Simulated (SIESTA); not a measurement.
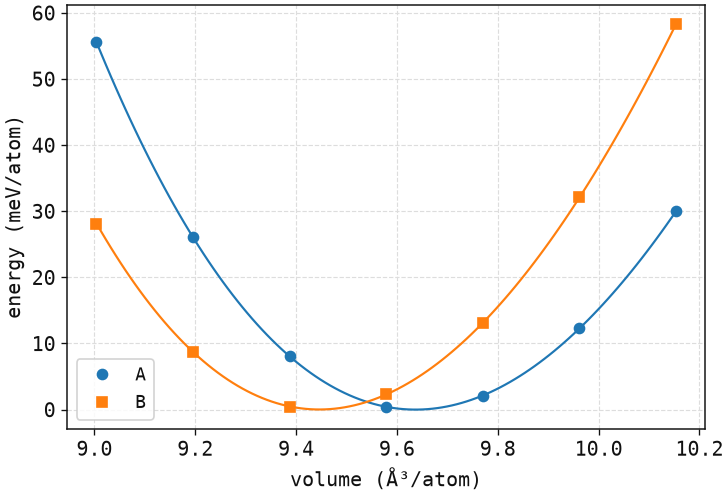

The figure shows the energy against volume, with one curve for each functional, for WN₂ (space group P-6m2). The labels are replaced by letters. In alphabetical order the cases are: LDA; PBEsol.

Method: DFT in numerical atomic orbitals with pseudopotentials, no spin polarisation; energies at scaled volumes of the given cell, shape and fractions fixed, counted from the fit's minimum, third-order Birch-Murnaghan fit (SIESTA 5.4.2). All runs: no spin polarisation.

```
       setting                                                                     value
        k mesh                                                                   10×10×7
   occupations                                                               Fermi–Dirac
smearing width                                                                   0.05 eV
    potentials  PseudoDojo 0.4 standard, converted to PSML, two zetas on semicore shells
```

Question: Which letter stands for which functional?

Answer: A: PBEsol; B: LDA.

Limits of the calculation: mulliken charges of long orbitals; short basis over semicore shells; the atomic fractions, and in a volume scan the shape, are frozen while scaling, which makes layered, chain and framework solids too stiff.

Wall-clock times with 3 atoms in the input: LDA single point (7 runs), 68 to 80 s each; PBEsol single point (7 runs), 70 to 88 s each; LDA equation of state, 8.6 min; PBEsol equation of state, 9.3 min. They ran on one thread of Arm Neoverse V1. Each time covers all that its run computed. The hosts were shared with other jobs, which can slow a run.
